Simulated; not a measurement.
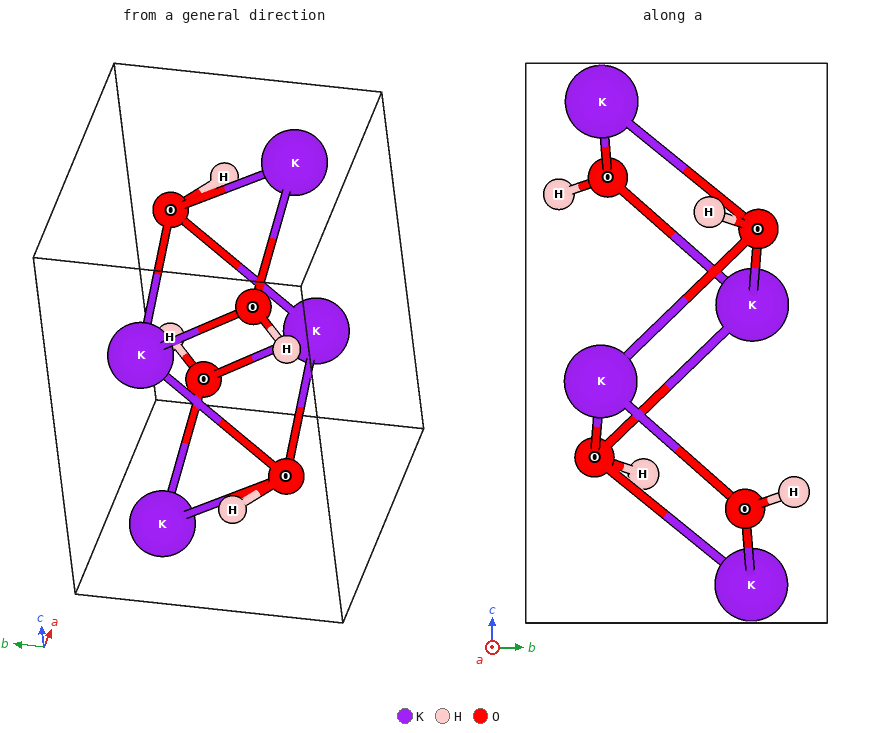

Drawn in the ball-and-stick manner and seen from a general direction and along the a axis. One conventional unit cell is outlined, and atoms on its boundary appear in each equivalent place.

Cell parameters: a = 5.63 Å, b = 3.95 Å, c = 7.89 Å, α = 90.00°, β = 111.72°, γ = 90.00°.

The bonds drawn are H–O up to 1.27 Å, K–O up to 3.36 Å (cut-off distances).

Q: What composition does the cell have?

A: KHO. The cell holds 4 K, 4 H, 4 O, counting shared atoms by their share.

Q: State the space group and its number.

A: P2_1/c (No. 14), with K on 4e, H on 4e and O on 4e.

Q: What is the coordination of H?

A: One O at about 1.0 Å.

Q: What extended units do the bonds make?

A: With all bonds counted the structure is a three-dimensional framework. Leaving out the bonds to K, what remains is separate HO groups.

The initial geometry was a structure based on an entry of the Crystallography Open Database. It is drawn as it came out of a relaxation with the program, DFT PBE+D3(BJ), scalar-relativistic, plane waves, PAW.

Run time: the PBE+D3(BJ) cell relaxation behind this (12 atoms in its input) needed 55 s of wall time on 2 threads of Intel Xeon Platinum 8488C (Sapphire Rapids), with a peak memory of 0.62 GiB. The host was shared, and the program was a development build.
